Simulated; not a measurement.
**Single-point calculation, with input and output: EuS (part 3 of 3)**

Continued. System: EuS (Fm-3m, 4 atoms in the cell). Method: DFT, PBE0, PAW, plane waves, scalar-relativistic, spin-polarised; cutoff 420 eV, 4×2×3 k-mesh, Fermi–Dirac smearing of 0.1 eV, collinear spins. The structure derives from an entry of the Crystallography Open Database. It belongs to a series of runs on one base structure; here: parallel moments, plain SCF.

Geometry of the input (Å; fractional positions):
```
0.0000  -2.9785  -2.9785
-5.9570  -2.9785  -2.9785
0.0000  2.9785  -2.9785
Eu 0.0000  0.0000  0.0000
Eu 0.0000  0.5000  0.5000
S  0.5000  0.0000  0.5000
S  0.5000  0.5000  0.0000
```

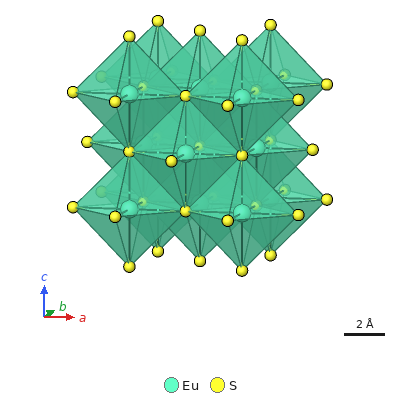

*The structure (polyhedral view of the cell 2 times as large as that of the calculation, set on its symmetry axes, seen slightly off an axis; polyhedra are completed across the faces of the cell).*

### Output, continued
```
SCF iter   1: F=—  HF=-19349.185029 eV  |F-HF|=—  |Δ(HF+E_count)|=         —  Δρ=1.21e-5 (↑1.21e-5 ↓3.02e-6)  dr2=3.16e-7  dr2_m=3.63e-8  M=14.000 μB ∫|m|=14.236 μB  β_m=0.30  ethr=2.85e-8  ⟨swp⟩=7.5  Hψ=1958  notcnv=0
preconditioner: auto → none  [insulator: Δε(μ)=1.409 eV  Ē_g=15.400 eV  σ=0.100 eV  W_gap=1.00  n_scr=28 (ndim 8)  ℏωp=23.4 eV  f_vac=0.000  D(μ)=0.00/eV (n_scr^D=0)]
SCF iter   2: F=—  HF=-19349.185030 eV  |F-HF|=—  |Δ(HF+E_count)|=   1.32e-6  Δρ=1.18e-5 (↑1.18e-5 ↓1.82e-6)  dr2=1.52e-7  dr2_m=3.85e-8  M=14.000 μB ∫|m|=14.236 μB  β_m=0.50  ethr=4.06e-10  ⟨swp⟩=4.5  Hψ=1764  notcnv=0  defer=40
SCF iter   3: F=—  HF=-19349.185031 eV  |F-HF|=—  |Δ(HF+E_count)|=   1.87e-7  Δρ=4.18e-6 (↑1.81e-6 ↓4.18e-6)  dr2=3.38e-8  dr2_m=4.81e-9  M=14.000 μB ∫|m|=14.236 μB  β_m=0.50  ethr=2.94e-10  ⟨swp⟩=5.6  Hψ=2136  notcnv=0  defer=9
SCF iter   4: F=-19349.185031 eV  HF=-19349.185031 eV  |F-HF|=4.69e-10  |Δ(HF+E_count)|=  7.82e-10  Δρ=2.20e-6 (↑1.65e-6 ↓2.20e-6)  dr2=3.61e-9  dr2_m=2.79e-9  M=14.000 μB ∫|m|=14.236 μB  ethr=5.80e-11  ⟨swp⟩=4.4  Hψ=1723  notcnv=0  defer=52
SCF 4 converged in 4 iterations: F = -19349.185031 eV  dr2 = 3.61e-9
  Residual-converged pass: ⟨swp⟩=3.0  Hψ=1349  notcnv=0  max |occ|·‖R‖ = 2.4e-6 eV (tolerance 2.4e-6 eV)  dr2=3.30e-9  dr2_m=2.67e-9  dr2_onsite=4.22e-9  max |Δocc| = 2.5e-14
hybrid outer 3: dexx = +1.970e-6 eV, tail = 5.83e-8 eV, Δε = 6.34e-4 eV (about 5.65e-5 eV left of the loop's levels), ΔF = 4.73e-30 eV/Å (tail 3.64e-30)
this state was not tested for a lower state beside it, because the functional holds exact exchange (a hybrid, or Hartree-Fock), whose exchange loop this test does not read (fock_operator); [...]
hybrid SCF converged: 3 outer / 26 inner (+19 warm-up), last move |dexx| = 1.97e-6 eV, tail = 5.83e-8 eV
Magnetization: 14.0000 μB (30.0000 up, 16.0000 down)
Absolute magnetization: 14.2356 μB (∫|ρ↑−ρ↓|, with the PAW one-centre terms)
Spin contamination: 0.0172 ħ² per cell (⟨S²⟩ above its minimum at these occupations)
Per-site moments (μB) at R_I (Å): [(6.888773586805737, 1.22863125), (6.888773586805737, 1.22863125), (-0.05588736037472634, 1.22863125), (-0.055887360374725754, 1.22863125)]
Free energy (F): -19349.185030 eV
Frozen-core exchange: fock
Harris-Foulkes:  -19349.185030 eV  (|F-HF|=4.69e-10)
Internal energy: -19349.184888 eV  (E = F + TS)
E sigma→0 (E₀):  -19349.184959 eV
Entropy (-TS):   -0.000142 eV (-0.035 meV/atom)
Fermi energy:    9.614397 eV
--- Per-component energies (eV) ---
  E_band       = -89.324477
  E_kinetic    = 909.662652
  E_local      = -4336.123932  (includes V_loc(G=0)·N_el)
  E_nonlocal   = 1023.762115
  E_hartree    = 1729.626095
  E_xc         = -422.440932
  E_vxc        = -447.622173  (∫ρ·V_xc dr)
  E_exx        = -146.608426  (= α·E_x^exact, valence–valence)
  E_paw        = -13968.110718  (= ΣΔE_a)
  E_vpaw       = -405.039028  (= ΣTr[D̂ρ^β])
  E_aug_tail   = 0.000003  (compensation charges beyond the density's cutoff)
  E_ewald      = -4139.289366
  E_core_change = 0.337617  (= ΣΔE_core)
  E_smearing   = -0.000142  (= −TS)
  E_closure    = 0.000003  (closes the sum)
  Σ components = -19349.185030   (vs F -19349.185030, Δ=-3.64e-12)
--- Forces (eV/Å), atoms counted from 1 ---
  atom   1  Eu     0.00000000     0.00000000     0.00000000
  atom   2  Eu     0.00000000    -0.00000000     0.00000000
  atom   3  S      0.00000000     0.00000000    -0.00000000
  atom   4  S      0.00000000     0.00000000     0.00000000
  max |Σ_I F_I| component: 1.99e-30 eV/Å
--- Stress (GPa, compression-positive) ---
        0.333369       0.000000       0.000000
        0.000000       0.523117      -0.085274
        0.000000      -0.085274       0.523117
  P = ⅓ Tr σ = 0.4599 GPa (4.599 kbar)
--- Band table (eV; the first three rows and the last of 20) ---
  k-point 0 ↑: bands = ["-33.7391", "-33.7176", "-11.6513", "-11.4756", "-11.4752", "-11.3625", "-11.3621", "-11.3616", "-5.3161", "-4.8885", "5.1577", "6.0467", "6.0532", "6.3666", "6.3718", "6.3748", "8.1178", "8.1755", "8.2116", "8.2168", "8.2169", "8.2625", "8.2760", "8.2802", "8.2843", "8.5555", "8.5702", "8.8198", "8.8261", "8.8341", "10.2427", "12.0661"]
  k-point 1 ↑: bands = ["-33.7296", "-33.7188", "-11.6326", "-11.5820", "-11.5681", "-11.4245", "-11.4228", "-11.3672", "-4.7959", "-4.5792", "4.6470", "4.7927", "5.3810", "5.5679", "5.7006", "6.0329", "8.1462", "8.1702", "8.1765", "8.1841", "8.1944", "8.2236", "8.2332", "8.2338", "8.2650", "8.2727", "8.3245", "8.3639", "8.3664", "8.4519", "12.7726", "12.7862"]
  k-point 2 ↑: bands = ["-33.7283", "-33.7283", "-11.5513", "-11.5513", "-11.4183", "-11.4183", "-11.4181", "-11.4181", "-4.8724", "-4.8724", "4.7598", "4.7598", "6.1423", "6.1423", "6.1498", "6.1498", "8.1622", "8.1622", "8.2160", "8.2160", "8.2174", "8.2174", "8.2249", "8.2249", "8.2921", "8.2921", "8.5790", "8.5790", "8.5900", "8.5900", "11.1527", "11.1527"]
  k-point 9 ↓: bands = ["-30.3657", "-30.3657", "-9.2104", "-9.2104", "-8.9682", "-8.9682", "-8.9640", "-8.9640", "-4.8228", "-4.8228", "5.2208", "5.2208", "6.0355", "6.0355", "6.1834", "6.1834", "11.3038", "11.3038", "15.2511", "15.2511", "15.8712", "15.8712", "16.7700", "16.7700", "17.4435", "17.4435", "17.5319", "17.5319", "18.5226", "18.5226", "19.1021", "19.1021"]
  guard bands above this table: 4 of the run's 36 bands. The solve was not asked for them (output.publish_guard_bands: true or output.eigenvalues: true publishes all)
```

### Summary

- outcome: converged
- space group (tolerance 0.01 Å): Fm-3m (225)
- electrons treated: 46
- free energy: −19349.1850 eV
- Fermi energy: 9.614 eV
- net moment of the cell: 14.00 μB
- integrated absolute moment: 14.24 μB
- pressure: 0.46 GPa
- largest force (length of the vector): under 0.001 eV/Å
- hardware: 4 threads of Arm Neoverse V2, 24 GiB of memory available, shared host
- wall time: 36 s (CPU time 2 min)
- peak memory: 1.2 GiB

### Notes

Warnings of the run: the state was not tested for a lower one; the exchange loop's threshold is looser than advised for the stress; the SCF threshold is looser than advised for the printed stress; the k-point mesh lowers the symmetry that the run can use. The k-point mesh is coarse for a cell of this size, so the results may not be converged.
